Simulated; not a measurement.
**A Fermi-surface study of CuAgO₂ (Pmmm)**

The calculation's input:

```yaml
crystal:
  lattice:
    - [2.81644281, 0.0, 0.0]
    - [0.0, 3.35389257, 0.0]
    - [0.0, 0.0, 5.40417723]
  atoms:
    - { symbol: Cu, position: [0.5, 0.5, 0.5] }
    - { symbol: Ag, position: [0.0, 0.0, 0.0] }
    - { symbol: O, position: [0.0, 0.5, 0.27084978] }
    - { symbol: O, position: [0.0, 0.5, 0.72915022] }
basis:
  ecutwfc: 420
kpoints:
  mp_grid: { grid: [14, 12, 8] }
hamiltonian:
  xc: lda
scf:
  occupations: { method: gaussian, width: 0.05 }
output:
  forces: true
  eigenvalues: true
  eigenstates:
    nscf_kmesh: { grid: [24, 20, 12] }
    top_band: c6
    de_dk: true
    localisation: true
  stress: true
checkpoint:
  write: ck
  compress: false
  write_wavefunctions: false
  write_every: 100000
```

Command:

```sh
dft run input.yaml --threads 1 --pin off --max-ram 3072MiB --backend cpu --events-out ev --progress --plain --runs-dir out
```

The calculation used an electronic-structure code, DFT LDA, scalar-relativistic, plane waves, PAW; levels and slopes on a dense k mesh at the converged density. No spin polarisation. k mesh for the levels: 24×20×12. The geometry was not relaxed (residual pressure −8 GPa). The cell comes from a database of computed structures, not from a measurement.

## 1. The sheets

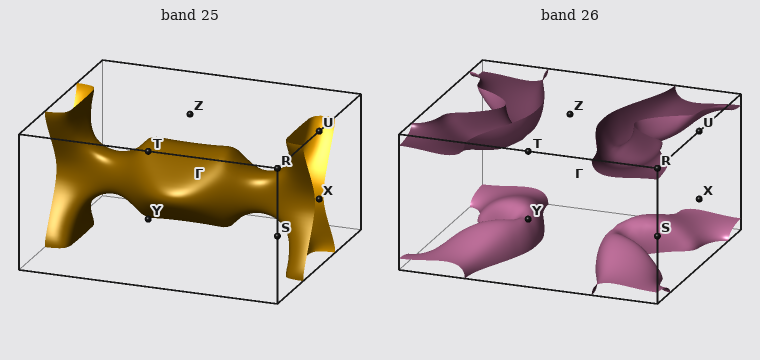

Computed Fermi surface of this crystal. Each panel holds one band. The brighter face of a sheet looks towards empty states.

Question: Summarise the topology of this Fermi surface.

Answer: Two bands cross the Fermi level; this is a three-dimensional metal.

Band 25: an open sheet between a filled part that runs through the repeated zones in all directions and an empty one that does so in two.
Band 26: one open electron tube parallel to Γ–Y.

## 2. Speeds

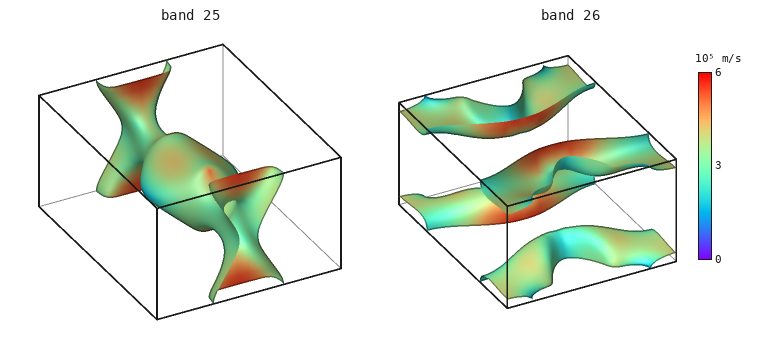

Fermi surface of this crystal, coloured by the Fermi speed.

Question: How fast are the electrons on each sheet?

Answer: Band 25: 2.5 to 5.2 × 10⁵ m/s over most of the sheet, 3.4 × 10⁵ m/s on average over states. Band 26: 2.2 to 5.0 × 10⁵ m/s over most of the sheet, 3.3 × 10⁵ m/s on average over states.

## 3. Weight on the atoms

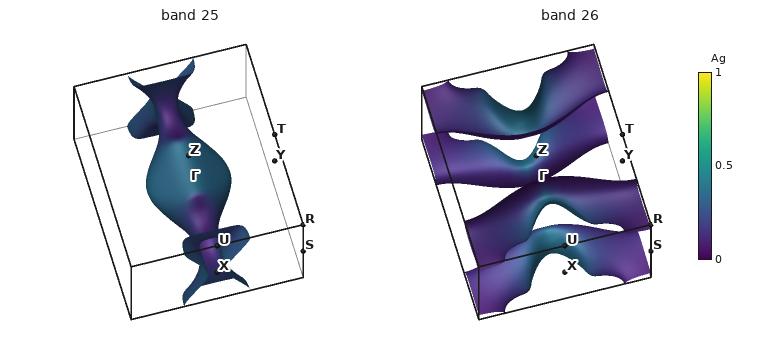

Fermi surface of this crystal, coloured by the weight of the states on Ag (Voronoi cells).

Question: On which elements do the states at the Fermi level lie?

Answer: Band 25: O (48 %), Ag (28 %) and Cu (24 %). Band 26: O (45 %), Cu (35 %) and Ag (20 %).

## 4. Cuts and bands

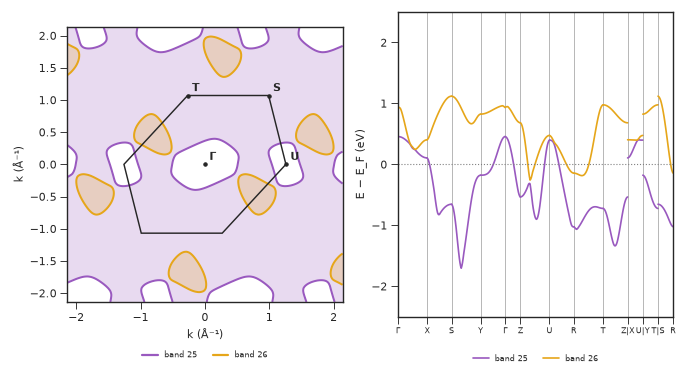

This crystal: cut through the Fermi surface in the plane through Γ, U and S, filled states shaded, and the bands that cross the Fermi level.

Question: For each band, read its level at the labelled points (eV from the Fermi level).

Answer:
```
   band      Γ      X      Z      U      Y      S
band 25  +0.46  +0.10  −0.54  +0.40  −0.18  −0.66
band 26  +0.93  +0.40  +0.68  +0.47  +0.82  +1.12
```

Negative values are filled states.

No Hubbard term was used and no spin, so a compound that is really a magnetic or Mott insulator can come out metallic. Spin-orbit coupling is left out; with Ag it can split, shift or remove sheets. Necks and pockets thinner than about two mesh steps aren't resolved, so separate pockets may in truth be joined.

The run (self-consistency and the dense mesh) took 88 s on 1 thread of Arm Neoverse V1, on a shared host, peak memory 0.9 GiB.
